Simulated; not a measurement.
System: PbF₂, space group Fm-3m (No. 225).

Structure:
```
Pb F
1.0
     0.00000    2.73366    2.73366
     2.73366    0.00000    2.73366
     2.73366    2.73366    0.00000
Pb F
1 2
Direct
  0.00000 0.00000 0.00000
  0.25000 0.25000 0.25000
  0.75000 0.75000 0.75000
```

How it was computed, with an electronic-structure code: optical phonons of an insulator on the approach to the zone centre along x, y and z with the field of polar modes, imaginary frequencies are negative; plane waves with PAW datasets. Level: PBEsol, no spin polarisation.

| setting | value |
| --- | --- |
| wave cutoff | 420 eV |
| k mesh | 8×8×8 |
| occupations | fixed |
| pressure | 30 GPa |

Predict the polar optical modes, transverse and longitudinal, approaching the zone centre along x.

The transverse (TO, twofold) lines lie at 234.8 and the longitudinal (LO) ones at 419.7 cm⁻¹, the same along x, y and z by the cubic symmetry.

| at | frequency (cm⁻¹) | degeneracy | dipole strength ((D/Å)²/amu) |
| --- | --- | --- | --- |
| x | 234.8 | 2 | 17.2 |
| x | 360.7 | 3 | 0 |
| x | 419.7 | 1 | 8.58 |

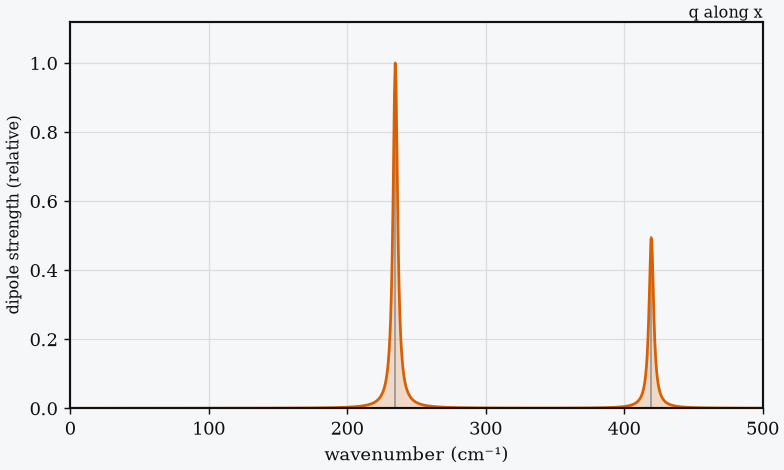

Lines are broadened by Lorentzians of 4 cm⁻¹ full width; the spectrum is scaled to its strongest line.

The PBEsol phonon run behind this took 69 s of wall time on one thread of Arm Neoverse N1, with a peak memory of 0.52 GiB. The command was `dft run input.yaml --threads 1 --pin off --max-ram 1228MiB --backend cpu --events-out ev --progress --plain --runs-dir out`. The host was shared, and the program was a development build.
